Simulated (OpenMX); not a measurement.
**Energy of VSe₂ along an even scaling of the cell**

System: VSe₂ (P-3m1, 3 atoms in the cell).
Method: Kohn-Sham DFT of a periodic cell, LDA, OpenMX 2013 LDA set, spin-polarised (OpenMX 3.8.5).

The 7 runs differ only in the geometry, by an even scaling of the cell at fixed fractional positions. The structure derives from an entry of the Crystallography Open Database.

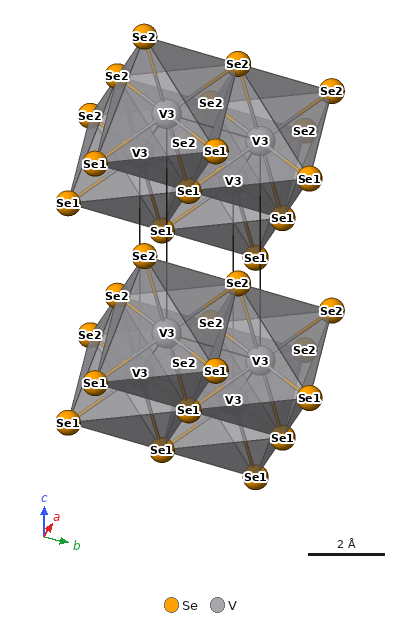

Figure 1. The structure of run 4 (polyhedral view of the cell of the calculation, seen at an oblique angle; polyhedra are completed across the faces of the cell; atoms are numbered from 1 in the order of the input). An atom can appear more than once, as a periodic image.

## Input of run 4
```
System.CurrrentDirectory             ./
System.Name                          VSe2
DATA.PATH                            ./DFT_DATA13
level.of.stdout                      1
level.of.fileout                     0
Species.Number                       2
<Definition.of.Atomic.Species
  Se  Se7.0-s3p2d2           Se_CA13
  V   V6.0-s3p2d2            V_CA13
Definition.of.Atomic.Species>

Atoms.Number                         3
Atoms.SpeciesAndCoordinates.Unit     FRAC
<Atoms.SpeciesAndCoordinates
    1  Se    0.6666666667    0.3333333333    0.7500000000   3.000  3.000
    2  Se    0.3333333333    0.6666666667    0.2500000000   3.000  3.000
    3  V     0.0000000000    0.0000000000    0.0000000000   7.500  5.500
Atoms.SpeciesAndCoordinates>

Atoms.UnitVectors.Unit               Ang
<Atoms.UnitVectors
     3.3550000000    0.0000000000    0.0000000000
    -1.6775000000    2.9055152297    0.0000000000
     0.0000000000    0.0000000000    6.1340000000
Atoms.UnitVectors>

scf.XcType                           LSDA-CA
scf.SpinPolarization                 on
scf.ElectronicTemperature            580.226
scf.energycutoff                     400.0
scf.maxIter                          160
scf.EigenvalueSolver                 band
scf.Kgrid                            9 9 5
scf.Mixing.Type                      rmm-diisk
scf.Init.Mixing.Weight               0.01
scf.Min.Mixing.Weight                0.001
scf.Max.Mixing.Weight                0.2
scf.Mixing.History                   40
scf.Mixing.StartPulay                15
scf.criterion                        1.0e-8
scf.stress.tensor                    on
MD.Type                              nomd
Band.dispersion                      on
Band.Nkpath                          9
<Band.kpath
   12   0.000000  0.000000  0.000000    0.500000  0.000000  0.000000  G M
    7   0.500000  0.000000  0.000000    0.333333  0.333333  0.000000  M K
   13   0.333333  0.333333  0.000000    0.000000  0.000000  0.000000  K G
    6   0.000000  0.000000  0.000000    0.000000  0.000000  0.500000  G A
   12   0.000000  0.000000  0.500000    0.500000  0.000000  0.500000  A L
    7   0.500000  0.000000  0.500000    0.333333  0.333333  0.500000  L H
   13   0.333333  0.333333  0.500000    0.000000  0.000000  0.500000  H A
    6   0.500000  0.000000  0.500000    0.500000  0.000000  0.000000  L M
    6   0.333333  0.333333  0.000000    0.333333  0.333333  0.500000  K H
Band.kpath>
```

Command:
```bash
openmx VSe2.dat -nt 1 > VSe2.std
```

Run 3 has the same physical settings and fractional positions; its lattice vectors (Å) are:
```
   3.332483    0.000000    0.000000
  -1.666241    2.886015    0.000000
   0.000000    0.000000    6.092831
```

## Results, with one run withheld

| run | volume per atom (Å³) | free energy per atom, from the lowest run given (meV) |
| --- | --- | --- |
| 1 | 18.736 | 1.79 |
| 2 | 19.134 | 0.00 |
| 3 | 19.533 | ? |
| 4 | 19.931 | 12.25 |
| 5 | 20.330 | 24.54 |
| 6 | 20.729 | 40.41 |
| 7 | 21.127 | 59.66 |

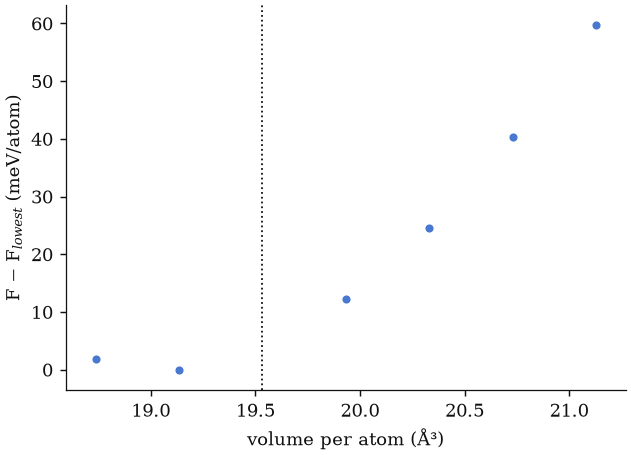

Figure 2. Free energy per atom of the runs given; the dotted line marks run 3.

Estimate the energy of run 3 from the others.

A cubic polynomial in V^(−2/3) (the Birch–Murnaghan form), fitted to the 6 runs given, misses them by at most 0.13 meV per atom. With x = V^(−2/3) − 0.13587 Å⁻², it reads F = 13.081 − 5989.5 x + 6.7012e+05 x² + 3.4157e+06 x³ (meV per atom). At run 3 it gives 3.79 meV per atom, and the run itself gives 3.68. The fit has its minimum at 19.050 Å³ per atom, where V d²F/dV² gives 105 GPa. Cell shape and fractional positions are held, so this is the stiffness under even scaling; the relaxed bulk modulus wasn't computed and can be far lower in a crystal of layers, chains or molecules like this one.

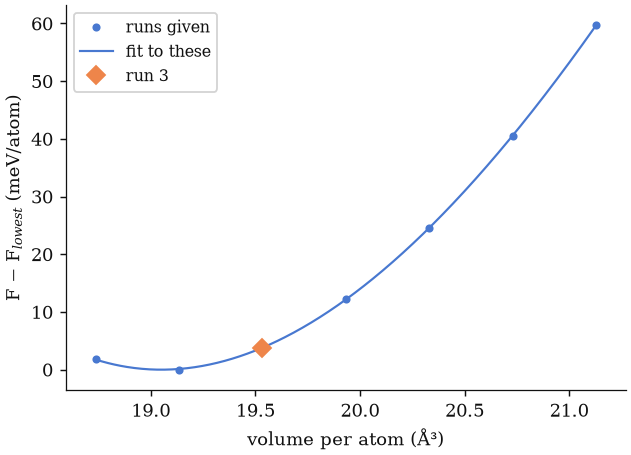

Figure 3. The fit and the withheld run.

## Some lines of the output (run 3)
```
[...]
  Cell_Volume =    395.441309266035 (Bohr^3)
        Total energy (Hartree) at MD = 1
   kloop=0
   kloop=1
   kloop=202
```

Notes: With a small basis of atomic orbitals these values can differ much from converged plane-wave results.

Wall time of the runs with 3 atoms in the input: LDA single point (6 runs), 4.4 to 5.3 min each; LDA band structure, 6 min. They ran on one thread of Intel Xeon Platinum 8488C (Sapphire Rapids). This isn't a like-for-like benchmark. The hosts were shared with other jobs.
